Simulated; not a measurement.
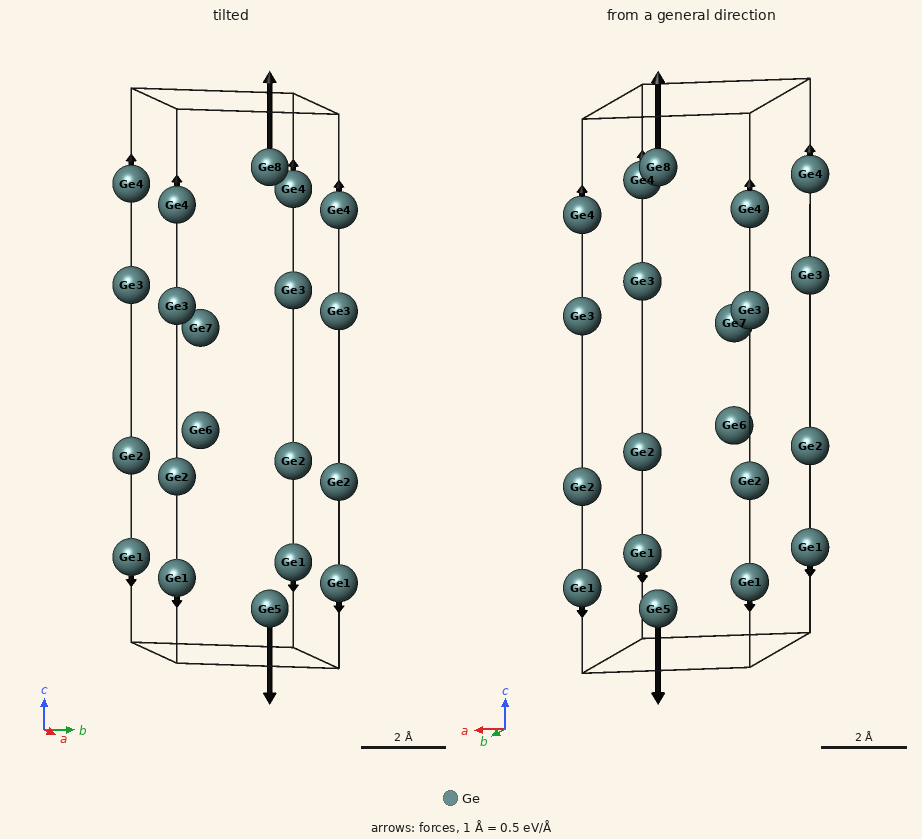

Drawn in the spheres-only manner and seen slightly off an axis and from a general direction. The box is the simulation cell; atoms on or close to its faces, edges and corners are drawn wherever they repeat. The arrows are the computed forces on the atoms.

System: Ge. Setup: DFT PBEsol, scalar-relativistic, plane waves, PAW; a kinetic-energy cutoff of 420 eV, an 11×11×3 grid in reciprocal space, Gaussian smearing of 0.15 eV, no spin polarisation.

Are the forces small enough to call this converged?

No. The atoms still feel forces of up to about 0.95 eV/Å, far above a usual threshold of 0.01 to 0.03 eV/Å.

Name the atom under the greatest force.

Ge5 and Ge8, about 0.95 eV/Å.

The model was built from a structure listed in the Materials Project. The cell was then strained or its atoms displaced on purpose. It went into a calculation with the program.

Cost: the PBEsol single point behind this (8 atoms in its input) took 19 s of wall time on 2 threads of Arm Neoverse V1, with a peak memory of 0.59 GiB. The host was shared with other jobs. The program was a development build.
